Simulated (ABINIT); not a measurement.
## Geometry relaxation, with input and output: SrHfO$_{3}$ (part 3 of 3)

Continued. System: SrHfO$_{3}$ (5 atoms in the cell). Method: Kohn-Sham DFT of a periodic cell, LDA, JTH PAW LDA v2.0, no spin polarisation (ABINIT 10.8.3); cutoff 625.86 eV, 5×5×5 k-mesh, fermi-dirac of 0.05 eV. The structure derives from an entry of the Crystallography Open Database.

Geometry of the input (Å; fractional positions):
```
4.1138  0.0000  0.0000
0.0000  4.1138  0.0000
0.0000  0.0000  4.1138
Hf 0.0000  0.0000  0.0000
Sr 0.5000  0.5000  0.5000
O  0.0000  0.0000  0.5000
O  0.0000  0.5000  0.0000
O  0.5000  0.0000  0.0000
```

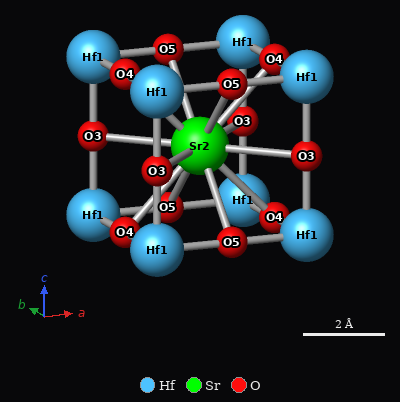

The geometry at step 2 of the log (ball-and-stick view of the cell of the calculation, seen slightly off an axis; atoms are numbered from 1 in the order of the input).

### Output, continued
```
--- !BeginCycle
iteration_state: {dtset: 1, itime: 4, icycle: 1, }
solver: {iscf: 17, nstep: 80, nline: 4, wfoptalg: 10, }
tolerances: {tolvrs: 1.00E-10, }
...

     iter   Etot(hartree)      deltaE(h)  residm     nres2
 ETOT  1  -130.29462740158    -1.303E+02 5.902E-05 1.835E-02
 ETOT  2  -130.29460612495     2.128E-05 6.260E-05 1.337E-02
 ETOT  3  -130.29458783365     1.829E-05 5.134E-05 2.235E-04
 ETOT  4  -130.29458774693     8.672E-08 5.964E-05 6.715E-05
 ETOT  5  -130.29458751094     2.360E-07 4.687E-05 4.056E-06
 ETOT  6  -130.29458750736     3.578E-09 5.713E-05 1.115E-06
 ETOT  7  -130.29458750391     3.444E-09 4.318E-05 2.486E-08
 ETOT  8  -130.29458750426    -3.442E-10 5.370E-05 9.208E-09
 ETOT  9  -130.29458750425     7.702E-12 3.969E-05 1.594E-10
 ETOT 10  -130.29458750425    -1.677E-12 4.959E-05 1.137E-11

 At SCF step   10       nres2   =  1.14E-11 < tolvrs=  1.00E-10 =>converged.

 Cartesian components of stress tensor (hartree/bohr^3)
  sigma(1 1)=  1.69650112E-07  sigma(3 2)=  0.00000000E+00
  sigma(2 2)=  1.69650112E-07  sigma(3 1)=  0.00000000E+00
  sigma(3 3)=  1.69650112E-07  sigma(2 1)=  0.00000000E+00

--- !ResultsGS
iteration_state: {dtset: 1, itime: 4, icycle: 1, }
comment   : Summary of ground state results
lattice_vectors:
- [  7.6673697,   0.0000000,   0.0000000, ]
- [  0.0000000,   7.6673697,   0.0000000, ]
- [  0.0000000,   0.0000000,   7.6673697, ]
lattice_lengths: [   7.66737,    7.66737,    7.66737, ]
lattice_angles: [ 90.000,  90.000,  90.000, ] # degrees, (23, 13, 12)
lattice_volume:   4.5075360E+02
convergence: {deltae: -1.677E-12, res2:  1.137E-11, residm:  4.959E-05, diffor: null, }
etotal    :  -1.30294588E+02
entropy   :   0.00000000E+00
fermie    :   1.39979669E-01
cartesian_stress_tensor: # hartree/bohr^3
- [  1.69650112E-07,   0.00000000E+00,   0.00000000E+00, ]
- [  0.00000000E+00,   1.69650112E-07,   0.00000000E+00, ]
- [  0.00000000E+00,   0.00000000E+00,   1.69650112E-07, ]
pressure_GPa:  -4.9913E-03
xred      :
- [  0.0000E+00,   0.0000E+00,   0.0000E+00, Hf]
- [  5.0000E-01,   5.0000E-01,   5.0000E-01, Sr]
- [  0.0000E+00,   0.0000E+00,   5.0000E-01,  O]
- [  0.0000E+00,   5.0000E-01,   0.0000E+00,  O]
- [  5.0000E-01,   0.0000E+00,   0.0000E+00,  O]
cartesian_forces: # hartree/bohr
- [ -0.00000000E+00,  -0.00000000E+00,  -0.00000000E+00, ]
- [ -0.00000000E+00,  -0.00000000E+00,  -0.00000000E+00, ]
- [ -0.00000000E+00,  -0.00000000E+00,  -0.00000000E+00, ]
- [ -0.00000000E+00,  -0.00000000E+00,  -0.00000000E+00, ]
- [ -0.00000000E+00,  -0.00000000E+00,  -0.00000000E+00, ]
force_length_stats: {min:   0.00000000E+00, max:   0.00000000E+00, mean:   0.00000000E+00, }
...

 Integrated electronic density in atomic spheres:
 ------------------------------------------------
 Atom  Sphere_radius  Integrated_density
    1        2.41119          9.80569415
    2        2.20670          7.24939903
    3        1.41465          4.57393346
    4        1.41465          4.57393346
    5        1.41465          4.57393346

---OUTPUT-----------------------------------------------------------------------

 Cartesian coordinates (xcart) [bohr]
  0.00000000000000E+00  0.00000000000000E+00  0.00000000000000E+00
  3.83368483802578E+00  3.83368483802578E+00  3.83368483802578E+00
  0.00000000000000E+00  0.00000000000000E+00  3.83368483802578E+00
  0.00000000000000E+00  3.83368483802578E+00  0.00000000000000E+00
  3.83368483802578E+00  0.00000000000000E+00  0.00000000000000E+00
 Reduced coordinates (xred)
  0.00000000000000E+00  0.00000000000000E+00  0.00000000000000E+00
  5.00000000000000E-01  5.00000000000000E-01  5.00000000000000E-01
  0.00000000000000E+00  0.00000000000000E+00  5.00000000000000E-01
  0.00000000000000E+00  5.00000000000000E-01  0.00000000000000E+00
  5.00000000000000E-01  0.00000000000000E+00  0.00000000000000E+00
 Cartesian forces (fcart) [Ha/bohr]; max,rms= 0.00000E+00 0.00000E+00 (free atoms)
 -0.00000000000000E+00 -0.00000000000000E+00 -0.00000000000000E+00
 -0.00000000000000E+00 -0.00000000000000E+00 -0.00000000000000E+00
 -0.00000000000000E+00 -0.00000000000000E+00 -0.00000000000000E+00
 -0.00000000000000E+00 -0.00000000000000E+00 -0.00000000000000E+00
 -0.00000000000000E+00 -0.00000000000000E+00 -0.00000000000000E+00
 Gradient of E wrt nuclear positions in reduced coordinates (gred)
  0.00000000000000E+00  0.00000000000000E+00  0.00000000000000E+00
  0.00000000000000E+00  0.00000000000000E+00  0.00000000000000E+00
  0.00000000000000E+00  0.00000000000000E+00  0.00000000000000E+00
  0.00000000000000E+00  0.00000000000000E+00  0.00000000000000E+00
  0.00000000000000E+00  0.00000000000000E+00  0.00000000000000E+00
 Scale of Primitive Cell (acell) [bohr]
  7.66736967605156E+00  7.66736967605156E+00  7.66736967605156E+00
 Real space primitive translations (rprimd) [bohr]
  7.66736967605156E+00  0.00000000000000E+00  0.00000000000000E+00
  0.00000000000000E+00  7.66736967605156E+00  0.00000000000000E+00
  0.00000000000000E+00  0.00000000000000E+00  7.66736967605156E+00
 Unitary Cell Volume (ucvol) [Bohr^3]=  4.50753604985291E+02
 Angles (23,13,12)= [degrees]
  9.00000000000000E+01  9.00000000000000E+01  9.00000000000000E+01
 Lengths [Bohr]
  7.66736967605156E+00  7.66736967605156E+00  7.66736967605156E+00
 Stress tensor in cartesian coordinates (strten) [Ha/bohr^3]
  1.69650111781633E-07  0.00000000000000E+00  0.00000000000000E+00
  0.00000000000000E+00  1.69650111753877E-07  0.00000000000000E+00
  0.00000000000000E+00  0.00000000000000E+00  1.69650111781633E-07
 Total energy (etotal) [Ha]= -1.30294587504252E+02

 Difference of energy with previous step (new-old):
           Absolute (Ha)=-2.78601E-06
           Relative     =-2.13824E-08

 At Broyd/MD step   4, gradients are converged :
  max grad (force/stress) = 1.6965E-05 < tolmxf= 2.0000E-05 ha/bohr (free atoms)

================================================================================

 ----iterations are completed or convergence reached----

 Mean square residual over all n,k,spin=   22.331E-08; max=  49.593E-06
 reduced coordinates (array xred) for    5 atoms
       0.000000000000      0.000000000000      0.000000000000
       0.500000000000      0.500000000000      0.500000000000
       0.000000000000      0.000000000000      0.500000000000
       0.000000000000      0.500000000000      0.000000000000
       0.500000000000      0.000000000000      0.000000000000
 rms dE/dt=  0.0000E+00; max dE/dt=  0.0000E+00; dE/dt below (all hartree)
    1       0.000000000000      0.000000000000      0.000000000000
    2       0.000000000000      0.000000000000      0.000000000000
    3       0.000000000000      0.000000000000      0.000000000000
    4       0.000000000000      0.000000000000      0.000000000000
    5       0.000000000000      0.000000000000      0.000000000000

 cartesian coordinates (angstrom) at end:
    1      0.00000000000000     0.00000000000000     0.00000000000000
    2      2.02869864869131     2.02869864869131     2.02869864869131
    3      0.00000000000000     0.00000000000000     2.02869864869131
    4      0.00000000000000     2.02869864869131     0.00000000000000
    5      2.02869864869131     0.00000000000000     0.00000000000000

 cartesian forces (hartree/bohr) at end:
    1     -0.00000000000000    -0.00000000000000    -0.00000000000000
    2     -0.00000000000000    -0.00000000000000    -0.00000000000000
    3     -0.00000000000000    -0.00000000000000    -0.00000000000000
    4     -0.00000000000000    -0.00000000000000    -0.00000000000000
    5     -0.00000000000000    -0.00000000000000    -0.00000000000000
 frms,max,avg= 0.0000000E+00 0.0000000E+00   0.000E+00  0.000E+00  0.000E+00 h/b

 cartesian forces (eV/Angstrom) at end:
    1     -0.00000000000000    -0.00000000000000    -0.00000000000000
    2     -0.00000000000000    -0.00000000000000    -0.00000000000000
    3     -0.00000000000000    -0.00000000000000    -0.00000000000000
    4     -0.00000000000000    -0.00000000000000    -0.00000000000000
    5     -0.00000000000000    -0.00000000000000    -0.00000000000000
 frms,max,avg= 0.0000000E+00 0.0000000E+00   0.000E+00  0.000E+00  0.000E+00 e/A
 length scales=  7.667369676052  7.667369676052  7.667369676052 bohr
              =  4.057397297383  4.057397297383  4.057397297383 angstroms
 Fermi (or HOMO) energy (hartree) =   0.13998   Average Vxc (hartree)=  -0.42201
 Eigenvalues (hartree) for nkpt=  10  k points:
 kpt#   1, nband= 24, wtk=  0.00800, kpt=  0.0000  0.0000  0.0000 (reduced coord)
  -2.11433   -1.14339   -0.97188   -0.97188   -0.97188   -0.55011   -0.52304   -0.52304
  -0.48190   -0.48190   -0.48190   -0.00609   -0.00609   -0.00609    0.02810    0.02810
   0.02810    0.05947    0.05947    0.05947    0.20301    0.20301    0.20301    0.24335
      occupation numbers for kpt#   1
   2.00000    2.00000    2.00000    2.00000    2.00000    2.00000    2.00000    2.00000
   2.00000    2.00000    2.00000    2.00000    2.00000    2.00000    2.00000    2.00000
   2.00000    2.00000    2.00000    2.00000    0.00000    0.00000    0.00000    0.00000
 prteigrs : prtvol=0 or 1, do not print more k-points.

--- !EnergyTerms
iteration_state     : {dtset: 1, itime: 4, icycle: 1, }
comment             : Components of total free energy in Hartree
kinetic             :  3.73153968441049E+01
hartree             :  2.51731907951257E+01
xc                  : -2.45383686406753E+01
Ewald energy        : -1.02262481772956E+02
psp_core            :  1.14065408750946E+01
local_psp           : -6.45432951030789E+01
PAW spherical_terms : -1.28455705642599E+01
internal            : -1.30294587566645E+02
'-kT*entropy'       :  3.13317702996345E-15
total_energy        : -1.30294587566645E+02
total_energy_eV     : -3.54549634803678E+03
...

--- !EnergyTermsDC
iteration_state     : {dtset: 1, itime: 4, icycle: 1, }
comment             : '"Double-counting" decomposition of free energy'
band_energy         : -1.85289955471301E+01
Ewald energy        : -1.02262481772956E+02
psp_core            :  1.14065408750946E+01
xc_dc               : -2.74310693006275E+01
PAW spherical_terms :  6.52141824136699E+00
internal            : -1.30294587504252E+02
'-kT*entropy'       :  3.13317702996345E-15
total_energy_dc     : -1.30294587504252E+02
total_energy_dc_eV  : -3.54549634633898E+03
...

--- !EnergyTermsWithPAWCore
iteration_state     : {dtset: 1, itime: 4, icycle: 1, }
comment             : 'Components of total free energy, including PAW core contributions'
Total energy        : -1.84702358370121E+04
Total energy DC     : -1.84702358369497E+04
Total energy (eV)   : -5.02600721415295E+05
Total energy DC (eV): -5.02600721413597E+05
...

 Cartesian components of stress tensor (hartree/bohr^3)
  sigma(1 1)=  1.69650112E-07  sigma(3 2)=  0.00000000E+00
  sigma(2 2)=  1.69650112E-07  sigma(3 1)=  0.00000000E+00
  sigma(3 3)=  1.69650112E-07  sigma(2 1)=  0.00000000E+00

-Cartesian components of stress tensor (GPa)         [Pressure= -4.9913E-03 GPa]
- sigma(1 1)=  4.99127861E-03  sigma(3 2)=  0.00000000E+00
- sigma(2 2)=  4.99127861E-03  sigma(3 1)=  0.00000000E+00
- sigma(3 3)=  4.99127861E-03  sigma(2 1)=  0.00000000E+00

== END DATASET(S) ==============================================================
================================================================================

 -outvars: echo values of variables after computation  --------
            acell      7.6673696761E+00  7.6673696761E+00  7.6673696761E+00 Bohr
           etotal     -1.3029458750E+02
            fcart     -0.0000000000E+00 -0.0000000000E+00 -0.0000000000E+00
                      -0.0000000000E+00 -0.0000000000E+00 -0.0000000000E+00
                      -0.0000000000E+00 -0.0000000000E+00 -0.0000000000E+00
                      -0.0000000000E+00 -0.0000000000E+00 -0.0000000000E+00
                      -0.0000000000E+00 -0.0000000000E+00 -0.0000000000E+00
           strten      1.6965011178E-07  1.6965011175E-07  1.6965011178E-07
                       0.0000000000E+00  0.0000000000E+00  0.0000000000E+00
           xangst      0.0000000000E+00  0.0000000000E+00  0.0000000000E+00
                       2.0286986487E+00  2.0286986487E+00  2.0286986487E+00
                       0.0000000000E+00  0.0000000000E+00  2.0286986487E+00
                       0.0000000000E+00  2.0286986487E+00  0.0000000000E+00
                       2.0286986487E+00  0.0000000000E+00  0.0000000000E+00
             xred      0.0000000000E+00  0.0000000000E+00  0.0000000000E+00
                       5.0000000000E-01  5.0000000000E-01  5.0000000000E-01
                       0.0000000000E+00  0.0000000000E+00  5.0000000000E-01
                       0.0000000000E+00  5.0000000000E-01  0.0000000000E+00
                       5.0000000000E-01  0.0000000000E+00  0.0000000000E+00
 Calculation completed.
```

### Trajectory as extended XYZ (Å, eV, eV/Å), 4 frames, from step=0 to step=3
```
5
Lattice="4.1138 0.0000 0.0000 0.0000 4.1138 0.0000 0.0000 0.0000 4.1138" Properties=species:S:1:pos:R:3:forces:R:3 step=0 energy=-3545.43116
Hf    0.0000    0.0000    0.0000    0.0000   0.0000   0.0000
Sr    2.0569    2.0569    2.0569    0.0000   0.0000   0.0000
O     0.0000    0.0000    2.0569    0.0000   0.0000   0.0000
O     0.0000    2.0569    0.0000    0.0000   0.0000   0.0000
O     2.0569    0.0000    0.0000    0.0000   0.0000   0.0000
5
Lattice="4.0840 0.0000 0.0000 0.0000 4.0840 0.0000 0.0000 0.0000 4.0840" Properties=species:S:1:pos:R:3:forces:R:3 step=1 energy=-3545.48143
Hf    0.0000    0.0000    0.0000    0.0000   0.0000   0.0000
Sr    2.0420    2.0420    2.0420    0.0000   0.0000   0.0000
O     0.0000    0.0000    2.0420    0.0000   0.0000   0.0000
O     0.0000    2.0420    0.0000    0.0000   0.0000   0.0000
O     2.0420    0.0000    0.0000    0.0000   0.0000   0.0000
5
Lattice="4.0554 0.0000 0.0000 0.0000 4.0554 0.0000 0.0000 0.0000 4.0554" Properties=species:S:1:pos:R:3:forces:R:3 step=2 energy=-3545.49627
Hf    0.0000    0.0000    0.0000    0.0000   0.0000   0.0000
Sr    2.0277    2.0277    2.0277    0.0000   0.0000   0.0000
O     0.0000    0.0000    2.0277    0.0000   0.0000   0.0000
O     0.0000    2.0277    0.0000    0.0000   0.0000   0.0000
O     2.0277    0.0000    0.0000    0.0000   0.0000   0.0000
5
Lattice="4.0574 0.0000 0.0000 0.0000 4.0574 0.0000 0.0000 0.0000 4.0574" Properties=species:S:1:pos:R:3:forces:R:3 step=3 energy=-3545.49635
Hf    0.0000    0.0000    0.0000    0.0000   0.0000   0.0000
Sr    2.0287    2.0287    2.0287    0.0000   0.0000   0.0000
O     0.0000    0.0000    2.0287    0.0000   0.0000   0.0000
O     0.0000    2.0287    0.0000    0.0000   0.0000   0.0000
O     2.0287    0.0000    0.0000    0.0000   0.0000   0.0000
```

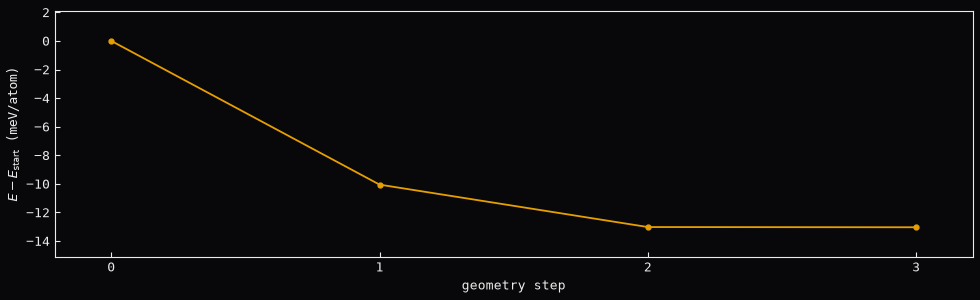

Progress of the relaxation, step by step (steps are counted from 0).

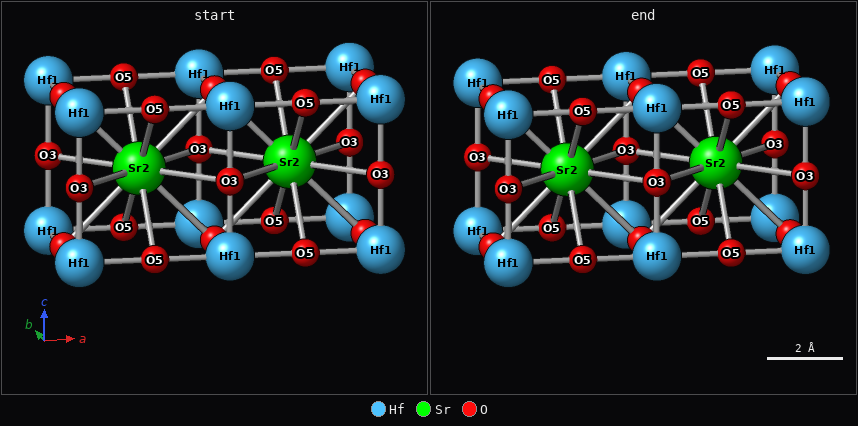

Before (left) and after (right) the relaxation, at one scale (ball-and-stick view of the cell of the calculation, repeated 2 × 1 × 1, seen slightly off an axis). The atoms keep their places relative to the cell (all moves are under 0.005 Å). The volume changes by −4.1 %, with a = b = c 4.114 → 4.057 Å (−1.4 %). Among the contacts that change: Sr2–O3 2.909 → 2.869 Å, Hf1–O3 2.057 → 2.029 Å. The space group stays Pm-3m (No. 221). Over 3 geometry steps the energy falls by 13.0 meV per atom. All forces vanish by symmetry, so only the cell relaxes. (Atoms are counted from 1 in the order of the input.)

### Key numbers

```json
{"quantity": "outcome", "value": "converged"}
{"quantity": "space group (tolerance 0.01 Å)", "value": "Pm-3m (221)"}
{"quantity": "electrons treated", "value": "40"}
{"quantity": "free energy", "value": "−3545.4963 eV"}
{"quantity": "Fermi energy", "value": "3.809 eV"}
{"quantity": "gap on the k-point mesh", "value": "3.79 eV"}
{"quantity": "pressure", "value": "0.00 GPa"}
{"quantity": "final volume", "value": "66.79 Å³"}
{"quantity": "largest force (length of the vector) at the end", "value": "under 0.001 eV/Å"}
{"quantity": "final cell", "value": "a = 4.057 Å, b = 4.057 Å, c = 4.057 Å, α = 90.00°, β = 90.00°, γ = 90.00°"}
{"quantity": "wall time", "value": "1.9 min"}
{"quantity": "peak memory", "value": "0.14 GiB"}
```

Spin–orbit coupling is left out, which matters for Hf.

Hardware used: one thread of Arm Neoverse V1. The host was shared with other jobs.
